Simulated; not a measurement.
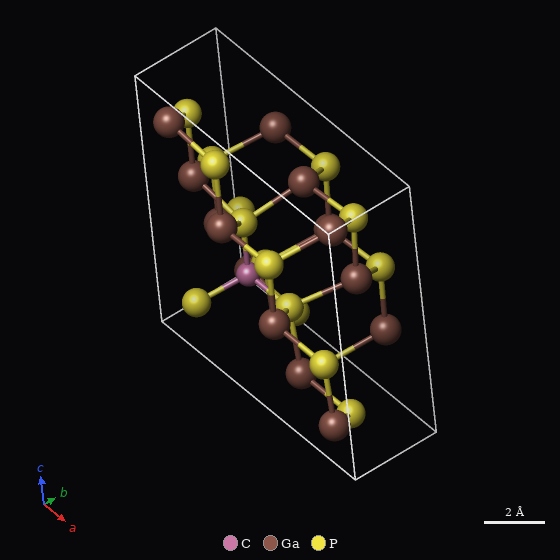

The crystal in a ball-and-stick representation, seen slightly off an axis. The lines enclose the supercell; boundary atoms appear with their images. The host is GaP, in a cell of 32 sites, and the cell carries a charge of +1.

Where does the cell differ from the host, and how?

Answer. Carbon on a gallium site (a substitutional impurity). It is bonded to four P in a tetrahedral arrangement at about 2.0 Å.

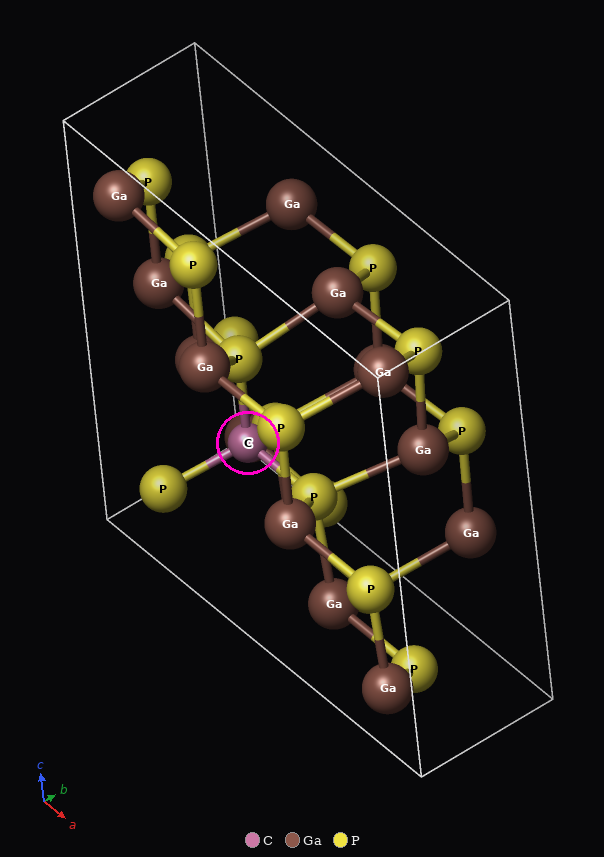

The same cell with a ring at the defect's site.

The atoms were relaxed in the host's cell with the program, DFT PBE, scalar-relativistic, plane waves, PAW.

Run time: the PBE relaxation behind this (32 atoms in its input) took 24 s on 8 threads of Arm Neoverse V2, with a peak memory of 1.4 GiB. The machine was shared, and the program was a development build.
